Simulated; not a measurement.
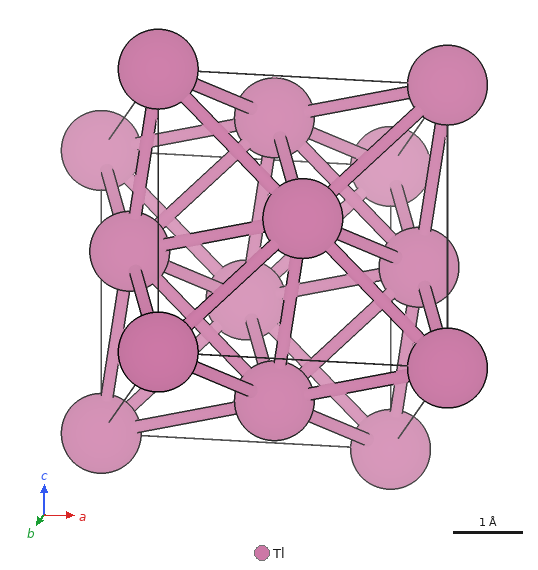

An orthographic ball-and-stick view of the structure, from a general direction. The lines enclose the conventional unit cell; boundary atoms appear with their images.

- The element is thallium.
- Its lattice is face-centred cubic, its space group Fm-3m (No. 225).
- The prototype is face-centred cubic (Cu type).
- The cell holds four atoms.
- Tl sits among twelve Tl in a cuboctahedral arrangement at about 3.1 Å.
- The bonds build a three-dimensional framework.

The model was built from a structure as deposited in the Crystallography Open Database. Earlier steps of the study may have refined or changed the cell and positions. It was run through an electronic-structure code as a DFT input.

At this level of theory the cell isn't at rest (compressed, at 37 GPa), so its distances can differ from those at equilibrium, the more so the softer the solid.

Timing: the run behind this took 7.9 s on one thread (processor not recorded). The program was a development build.
